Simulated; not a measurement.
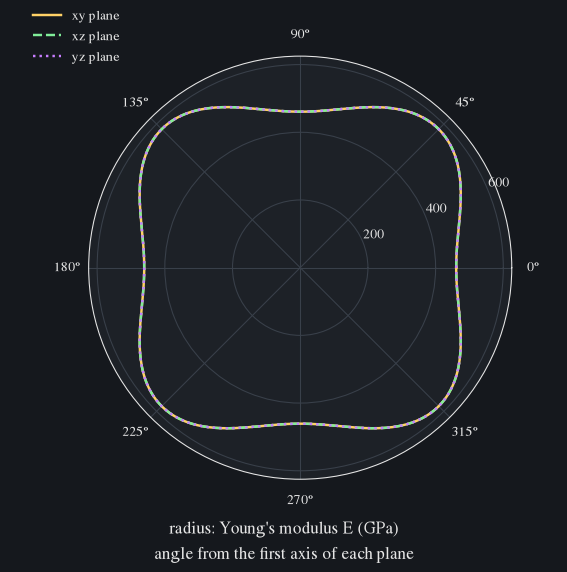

Plotted: Young's modulus as a function of direction in the xy, xz and yz planes for Ir, space group Fm-3m (No. 225).

Structure:
```xyz
1
Lattice="0.0000 1.9310 1.9310 1.9310 0.0000 1.9310 1.9310 1.9310 0.0000" Properties=species:S:1:pos:R:3 pbc="T T T"
Ir    0.0000    0.0000    0.0000
```

Method: elastic stress-strain coefficients at zero temperature from small strains of the given cell, Voigt order xx yy zz yz xz xy, Cartesian axes of the cell vectors; plane waves with PAW datasets, Γ-centred k mesh. Level: PBE, no spin polarisation.

wave cutoff 420 eV; k mesh 20×20×20; occupations Fermi–Dirac; smearing width 0.15 eV; ions relaxed; strain amplitude 0.005.

This calculation gives: bulk modulus 359.2 GPa, shear modulus 225.1 GPa, least Young's modulus over all directions 460.8 GPa and largest 632.6 GPa.

Now the cell is compressed by 1.3 % in volume, to 14.21 Å³/atom. How do these quantities change?

The bulk modulus rises from 359.2 to 384.3 GPa (+7.0 %), the shear modulus rises from 225.1 to 236.4 GPa (+5.0 %), the least Young's modulus over all directions rises from 460.8 to 481.6 GPa (+4.5 %) and the largest rises from 632.6 to 670.0 GPa (+5.9 %). The shift of the bulk modulus amounts to a pressure derivative K′ = −d ln K/d ln V of 5.01.

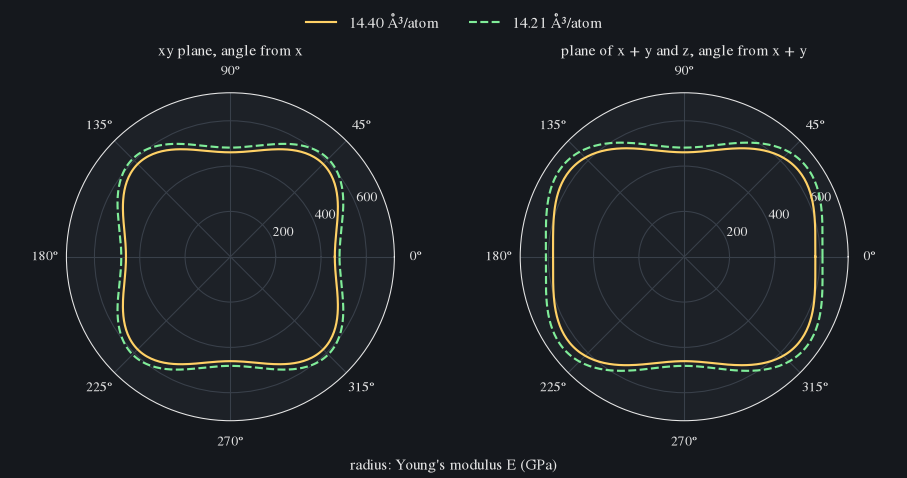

The two results together.

For both, limits of the calculation: metal sensitive to the k mesh.

Cost: of two timed runs behind this (PBE elastic-constant), the shorter needed 45 s of wall time and the longer 47 s, on one thread of Intel Xeon 6975P-C (Granite Rapids). Launch command: `dft run input.yaml --threads 1 --pin off --max-ram 3072MiB --backend cpu --events-out ev --progress --plain --runs-dir out`. The hosts were shared, so the times are rough. The program was a development build.
